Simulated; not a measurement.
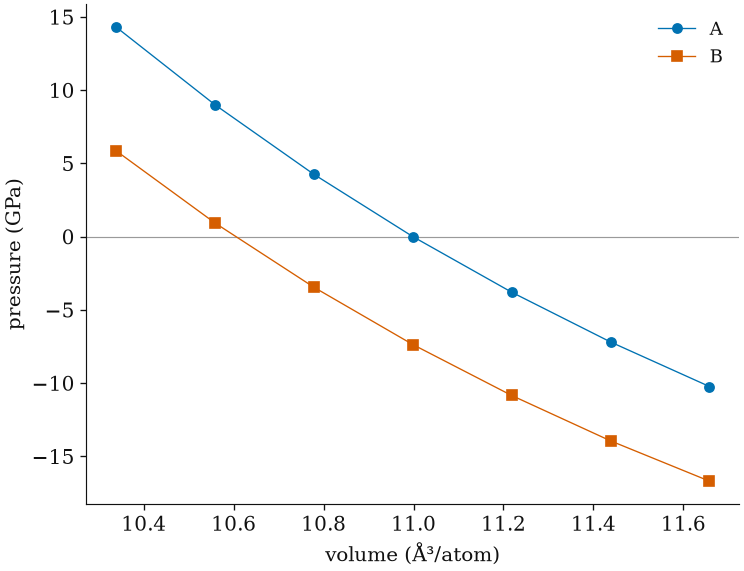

The picture above shows the pressure against volume, with one curve for each functional, for AlNi₃ (space group Fm-3m). The labels are replaced by letters. In alphabetical order the cases are: LDA; r2SCAN.

Method: plane-wave DFT, collinear spins; energies at scaled volumes of the given cell, shape and fractions fixed, counted from the fit's minimum, third-order Birch-Murnaghan fit. All runs: collinear spin.

- k mesh: 8×8×8
- occupations: Fermi–Dirac
- smearing width: 0.05 eV
- potentials: built-in PAW

Which letter stands for which functional?

A: r2SCAN; B: LDA.

Limits of the calculation: state may lie high (r2SCAN).

Timing: 16 timed runs behind this (inputs of 4 atoms) took 4.3 s to 2.4 min of wall time each (median 16 s), on 2 threads of Arm Neoverse V2. The hosts were shared, and the program was a development build.
